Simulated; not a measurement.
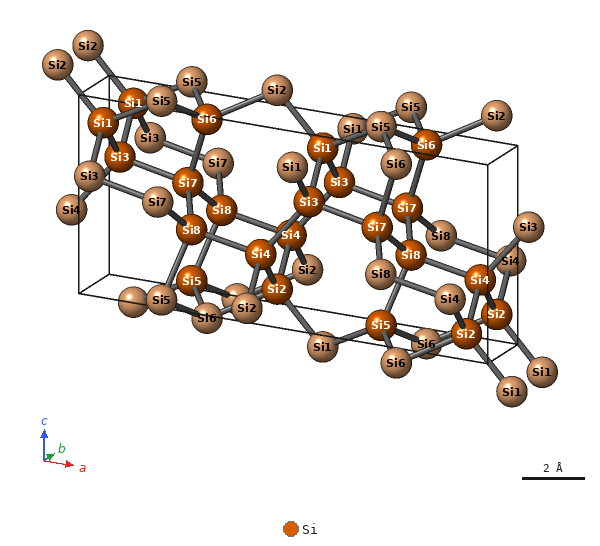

The structure (ball-and-stick view of the cell 2 times as large as that of the calculation, set on its symmetry axes, seen slightly off an axis; neighbours outside the cell are drawn fainter; atoms are numbered from 1 in the order of the input). An atom can appear more than once, as a periodic image. Near neighbours in the periodic cell (some may lie outside the picture): Si has 4 Si at 2.33 to 2.47 Å.

# Two runs on Si

System: Si (C2, 8 atoms in the cell).
Method of run A: DFT PBE, scalar-relativistic, plane waves, PAW, PAW set soft_1, no spin polarisation.

The structure derives from a Materials Project entry. Text and figures count atoms from 1; the logs count them from 0 in places.

**Input file, run A**
```yaml
crystal:
  lattice:
    - [6.8787226371, -1.9109151862, -0.0337271026]
    - [6.8787226371, 1.9109151862, -0.0337271026]
    - [-0.7735169406, 0.0, 6.4667988959]
  atoms:
    - { symbol: Si, position: [0.0040099648, 0.1073143682, 0.8741221558] }
    - { symbol: Si, position: [0.8926856318, 0.9959900352, 0.1258778442] }
    - { symbol: Si, position: [0.5020059406, 0.6164546308, 0.6536328742] }
    - { symbol: Si, position: [0.3835453692, 0.4979940594, 0.3463671258] }
    - { symbol: Si, position: [0.357299403, 0.0684877152, 0.0570686657] }
    - { symbol: Si, position: [0.9315122848, 0.642700597, 0.9429313343] }
    - { symbol: Si, position: [0.6914964726, 0.7625550666, 0.5855965457] }
    - { symbol: Si, position: [0.2374449334, 0.3085035274, 0.4144034543] }
basis:
  ecutwfc: 420
kpoints:
  mp_grid: { grid: [10, 10, 6] }
hamiltonian:
  xc: pbe
  pseudopotentials: { kind: paw, paw: { folder: soft_1 } }
scf:
  occupations: { method: gaussian, width: 0.03 }
output:
  forces: true
  stress: true
  eigenvalues: true
```

Launched with:
```bash
dft run input.yaml --threads 4 --pin off --max-ram 8192MiB --backend cpu --events-out ev --progress --plain --runs-dir out
```

Hardware: 4 threads of Arm Neoverse V1, 24 GiB of memory available, shared host.

**Output, shortened to warnings, some set-up lines, iterations and results (run A)**
```
Basis set: ecut = 420 eV, 3313 PW (Γ), exchange–correlation on 96×96×90 points (8 copies of the dense FFT grid, shifted against one another)
Symmetry: 2 space group operations
k-points: 172 of 600 (time reversal used)
Initial density: superposition of atomic densities (chi_scale 0.1, normalization cell)
[...]
SCF iter   1: F=—  HF=-5086.027562 eV  |F-HF|=—  |Δ(HF+E_count)|=         —  Δρ=4.20e-2  dr2=3.15e0  ethr=3.10e-3  ⟨swp⟩=8.7  Hψ=26905  notcnv=0
SCF iter   2: F=—  HF=-5085.521102 eV  |F-HF|=—  |Δ(HF+E_count)|=   5.06e-1  Δρ=2.41e-2  dr2=1.05e0  ethr=3.10e-3  ⟨swp⟩=1.6  Hψ=5754  notcnv=0  defer=152
SCF iter   3: F=—  HF=-5085.290867 eV  |F-HF|=—  |Δ(HF+E_count)|=   2.30e-1  Δρ=2.39e-3  dr2=1.35e-2  ethr=3.10e-3  ⟨swp⟩=3.0  Hψ=7256  notcnv=0  defer=152
SCF iter   4: F=—  HF=-5085.300076 eV  |F-HF|=—  |Δ(HF+E_count)|=   9.21e-3  Δρ=6.04e-4  dr2=1.58e-3  ethr=4.23e-5  ⟨swp⟩=2.1  Hψ=6257  notcnv=0  defer=305
SCF iter   5: F=—  HF=-5085.301619 eV  |F-HF|=—  |Δ(HF+E_count)|=   1.54e-3  Δρ=1.81e-4  dr2=8.02e-5  ethr=4.94e-6  ⟨swp⟩=2.2  Hψ=6430  notcnv=0  defer=305
SCF iter   6: F=—  HF=-5085.301812 eV  |F-HF|=—  |Δ(HF+E_count)|=   1.93e-4  Δρ=3.77e-5  dr2=4.79e-6  ethr=2.51e-7  ⟨swp⟩=2.0  Hψ=6703  notcnv=0  defer=305
SCF iter   7: F=—  HF=-5085.301818 eV  |F-HF|=—  |Δ(HF+E_count)|=   5.28e-6  Δρ=1.23e-5  dr2=4.86e-7  ethr=1.50e-8  ⟨swp⟩=2.2  Hψ=6079  notcnv=0  defer=305
SCF iter   8: F=-5085.301818 eV  HF=-5085.301818 eV  |F-HF|=1.76e-8  |Δ(HF+E_count)|=   6.36e-7  Δρ=2.77e-6  dr2=2.14e-8  ethr=3.13e-10  ⟨swp⟩=12.1  Hψ=22941  notcnv=0
SCF 1 converged in 8 iterations: F = -5085.301818 eV  dr2 = 2.14e-8
SCF converged after 8 iterations
Free energy (F): -5085.301818 eV
Harris-Foulkes:  -5085.301818 eV  (|F-HF|=1.76e-8)
Internal energy: -5085.301818 eV  (E = F + TS)
E sigma→0 (E₀):  -5085.301818 eV
Fermi energy:    6.185295 eV
--- Per-component energies (eV) ---
  E_band       = 21.906277
  E_kinetic    = 319.056349
  E_local      = -251.767865  (includes V_loc(G=0)·N_el)
  E_nonlocal   = 180.047600
  E_hartree    = 82.224429
  E_xc         = -448.667432
  E_vxc        = -378.027954  (∫ρ·V_xc dr)
  E_paw        = -4091.523803  (= ΣΔE_a)
  E_vpaw       = -11.850670  (= ΣTr[D̂ρ^β])
  E_aug_tail   = 0.000303  (compensation charges beyond the density's cutoff)
  E_ewald      = -874.671400
  E_smearing   = -0.000000  (= −TS)
  E_closure    = 0.000000  (closes the sum)
  Σ components = -5085.301818   (vs F -5085.301818, Δ=0.00e0)
--- Forces (eV/Å), atoms counted from 1 ---
  atom   1  Si     0.36924102    -0.36978151     0.25329628
  atom   2  Si    -0.36924102    -0.36978151    -0.25329628
  atom   3  Si    -0.11823803    -0.23436172    -0.02869702
  atom   4  Si     0.11823803    -0.23436172     0.02869702
  atom   5  Si    -0.59737333     0.96829770     0.57221023
  atom   6  Si     0.59737333     0.96829770    -0.57221023
  atom   7  Si     0.06295664    -0.36415670     0.70607680
  atom   8  Si    -0.06295664    -0.36415670    -0.70607680
  max |Σ_I F_I| component: 4.45e-6 eV/Å
--- Stress (GPa, compression-positive) ---
       -0.869495      -0.000000      -1.127262
       -0.000000      -0.281628      -0.000000
       -1.127262      -0.000000      -4.951271
  P = ⅓ Tr σ = -2.0341 GPa (-20.341 kbar)
```

The input of run B differs as follows (lines with − go, lines with + come):
```diff
-    - [6.8787226371, -1.9109151862, -0.0337271026]
-    - [6.8787226371, 1.9109151862, -0.0337271026]
-    - [-0.7735169406, 0.0, 6.4667988959]
+    - [6.9563139221, -1.9334397594, -0.0049437215]
+    - [6.9563139221, 1.9334397594, -0.0049437215]
+    - [-0.7559043688, 0.0, 6.3195533039]
-basis:
-  ecutwfc: 420
+  symmetry: { detect: false }
```

What does this change do to the results?

With the same functional and potentials, run B lies 5.6 meV per atom lower (other lines of the input change too). The largest force goes from 1.274 to 1.207 eV/Å. The number of SCF iterations is the same. The irreducible k-points go from 172 to 304. The plane waves at Γ go from 3313 to 3327. On the same kind of shared host run B took about 1.8 times as long.

**Output, shortened to warnings, some set-up lines, iterations and results (run B)**
```
Basis set: ecut = 420 eV, 3327 PW (Γ), exchange–correlation on 100×100×90 points (8 copies of the dense FFT grid, shifted against one another)
Symmetry: 1 space group operations
k-points: 304 of 600 (time reversal used)
Initial density: superposition of atomic densities (chi_scale 0.1, normalization cell)
[...]
SCF iter   1: F=—  HF=-5086.060092 eV  |F-HF|=—  |Δ(HF+E_count)|=         —  Δρ=4.19e-2  dr2=3.10e0  ethr=3.10e-3  ⟨swp⟩=8.6  Hψ=47540  notcnv=0
SCF iter   2: F=—  HF=-5085.564815 eV  |F-HF|=—  |Δ(HF+E_count)|=   4.95e-1  Δρ=2.41e-2  dr2=1.04e0  ethr=3.10e-3  ⟨swp⟩=1.4  Hψ=9893  notcnv=0  defer=172
SCF iter   3: F=—  HF=-5085.335254 eV  |F-HF|=—  |Δ(HF+E_count)|=   2.30e-1  Δρ=2.37e-3  dr2=1.32e-2  ethr=3.10e-3  ⟨swp⟩=3.0  Hψ=12959  notcnv=0  defer=172
SCF iter   4: F=—  HF=-5085.344626 eV  |F-HF|=—  |Δ(HF+E_count)|=   9.37e-3  Δρ=5.99e-4  dr2=1.53e-3  ethr=4.11e-5  ⟨swp⟩=2.2  Hψ=11256  notcnv=0  defer=490
SCF iter   5: F=—  HF=-5085.346215 eV  |F-HF|=—  |Δ(HF+E_count)|=   1.59e-3  Δρ=1.69e-4  dr2=6.83e-5  ethr=4.77e-6  ⟨swp⟩=2.1  Hψ=11569  notcnv=0  defer=490
SCF iter   6: F=—  HF=-5085.346329 eV  |F-HF|=—  |Δ(HF+E_count)|=   1.14e-4  Δρ=3.12e-5  dr2=2.76e-6  ethr=2.13e-7  ⟨swp⟩=2.0  Hψ=11854  notcnv=0  defer=490
SCF iter   7: F=—  HF=-5085.346333 eV  |F-HF|=—  |Δ(HF+E_count)|=   4.80e-6  Δρ=9.70e-6  dr2=3.33e-7  ethr=8.62e-9  ⟨swp⟩=2.0  Hψ=11234  notcnv=0  defer=490
SCF iter   8: F=-5085.346334 eV  HF=-5085.346334 eV  |F-HF|=1.20e-8  |Δ(HF+E_count)|=   2.96e-7  Δρ=2.34e-6  dr2=1.66e-8  ethr=3.13e-10  ⟨swp⟩=12.0  Hψ=39593  notcnv=0
SCF 1 converged in 8 iterations: F = -5085.346334 eV  dr2 = 1.66e-8
SCF converged after 8 iterations
Free energy (F): -5085.346334 eV
Harris-Foulkes:  -5085.346334 eV  (|F-HF|=1.20e-8)
Internal energy: -5085.346334 eV  (E = F + TS)
E sigma→0 (E₀):  -5085.346334 eV
Fermi energy:    6.214564 eV
--- Per-component energies (eV) ---
  E_band       = 21.706599
  E_kinetic    = 318.999078
  E_local      = -251.618857  (includes V_loc(G=0)·N_el)
  E_nonlocal   = 180.003515
  E_hartree    = 82.092636
  E_xc         = -448.658945
  E_vxc        = -378.018629  (∫ρ·V_xc dr)
  E_paw        = -4091.515038  (= ΣΔE_a)
  E_vpaw       = -11.843936  (= ΣTr[D̂ρ^β])
  E_aug_tail   = 0.000303  (compensation charges beyond the density's cutoff)
  E_ewald      = -874.649026
  E_smearing   = -0.000000  (= −TS)
  E_closure    = 0.000000  (closes the sum)
  Σ components = -5085.346334   (vs F -5085.346334, Δ=0.00e0)
--- Forces (eV/Å), atoms counted from 1 ---
  atom   1  Si     0.50936847    -0.39499109     0.25753098
  atom   2  Si    -0.50937221    -0.39499262    -0.25753082
  atom   3  Si     0.06426795    -0.25868527    -0.05966586
  atom   4  Si    -0.06427280    -0.25868525     0.05966556
  atom   5  Si    -0.55401569     0.97742419     0.44029240
  atom   6  Si     0.55402034     0.97742444    -0.44028800
  atom   7  Si    -0.04136510    -0.32374982     0.54693653
  atom   8  Si     0.04137092    -0.32375081    -0.54693977
  max |Σ_I F_I| component: 6.23e-6 eV/Å
--- Stress (GPa, compression-positive) ---
       -2.208410      -0.000003      -1.370997
       -0.000003      -1.800478      -0.000002
       -1.370998      -0.000002      -2.307623
  P = ⅓ Tr σ = -2.1055 GPa (-21.055 kbar)
```

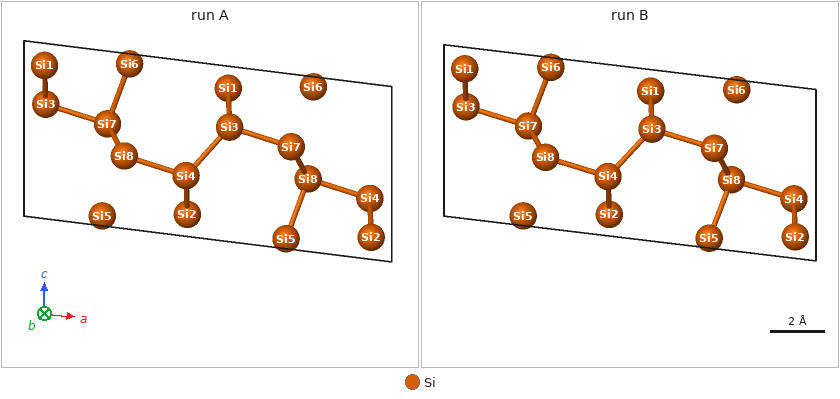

The two input geometries at one scale (ball-and-stick view of the cell 2 times as large as that of the calculation, set on its symmetry axes, along the b axis). The atoms keep their places relative to the cell (all moves are under 0.005 Å). The drawn cell changes at constant volume: a 13.758 → 13.913 Å (+1.1 %), b 3.822 → 3.867 Å (+1.2 %), c 6.513 → 6.365 Å (−2.3 %), β 97.1° → 96.9°. Among the contacts that change: Si5–Si8 2.469 → 2.429 Å, Si3–Si7 2.405 → 2.426 Å, Si1–Si2 2.378 → 2.358 Å, Si3–Si4 2.420 → 2.402 Å.

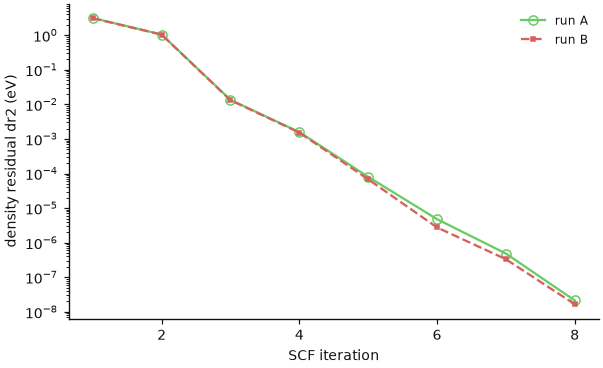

Convergence of the two runs: density residual dr2 against the SCF iteration. Run A takes 8 iterations in all, and run B takes 8.

**The two runs side by side**

| quantity | run A | run B |
| --- | --- | --- |
| outcome | converged | converged |
| free energy per atom (eV) | −635.6627 | −635.6683 |
| gap on the mesh (eV) | 0.35 | 0.38 |
| pressure (GPa) | −2.03 | −2.11 |
| volume per atom (Å³) | 21.24 | 21.25 |
| largest force (eV/Å) | 1.274 | 1.207 |
| SCF iterations | 8 | 8 |
| irreducible k-points | 172 | 304 |
| plane waves at Γ | 3313 | 3327 |
| wall time (shared host) | 19 s | 35 s |
